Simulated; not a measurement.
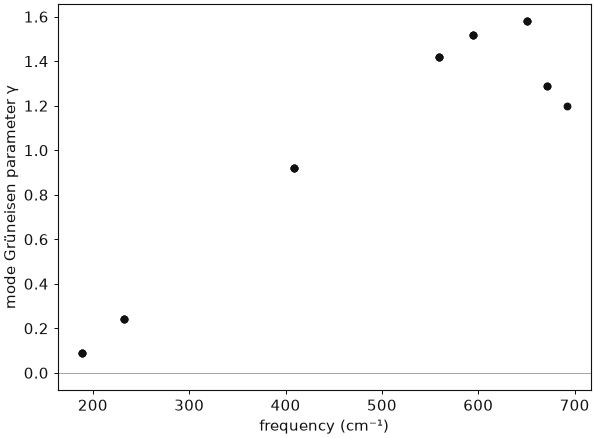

Plotted: mode Grüneisen parameters against frequency for AlGa₃N₄, space group P-43m (No. 215).

The given structure:
```yaml
crystal:
  lattice:
    - [4.46763, 0.00000, 0.00000]
    - [0.00000, 4.46763, 0.00000]
    - [0.00000, 0.00000, 4.46763]
  atoms:
    - { symbol: Al, position: [0.00000, 0.00000, 0.00000] }
    - { symbol: Ga, position: [0.50000, 0.50000, 0.00000] }
    - { symbol: Ga, position: [0.50000, 0.00000, 0.50000] }
    - { symbol: Ga, position: [0.00000, 0.50000, 0.50000] }
    - { symbol: N, position: [0.75503, 0.75503, 0.24497] }
    - { symbol: N, position: [0.75503, 0.24497, 0.75503] }
    - { symbol: N, position: [0.24497, 0.75503, 0.75503] }
    - { symbol: N, position: [0.24497, 0.24497, 0.24497] }
```

Computed with an electronic-structure code: mode Grüneisen parameters, minus d ln(frequency) over d ln(volume), from cells at 0.98 and 1.02 times the rest volume with shape and atoms relaxed, modes matched by rank; plane waves with PAW datasets, Γ-centred k mesh. Level: PBEsol, no spin polarisation.

wave cutoff 420 eV; k mesh 6×6×6; occupations fixed; phonon method linear response; q mesh 1×1×1.

What range do the mode Grüneisen parameters cover, and does any mode soften under pressure?

Answer. They run from 0.09 to 1.58; none is negative, so every mode shown stiffens under compression.

Note: response not fully shown to be converged on the k mesh.

Wall times: PBEsol relaxation (2 runs, 8 atoms), 5.1 s each; PBEsol cell relaxation (8 atoms), 52 s; PBEsol phonon run (3 runs), 98 s to 5.2 min each. They ran on 2 threads of Intel Xeon 6975P-C (Granite Rapids) or Intel Xeon at 2.5 GHz (Skylake/Cascade Lake). The times give a sense of scale, and aren't a controlled comparison. The hosts were shared, and the program was a development build.
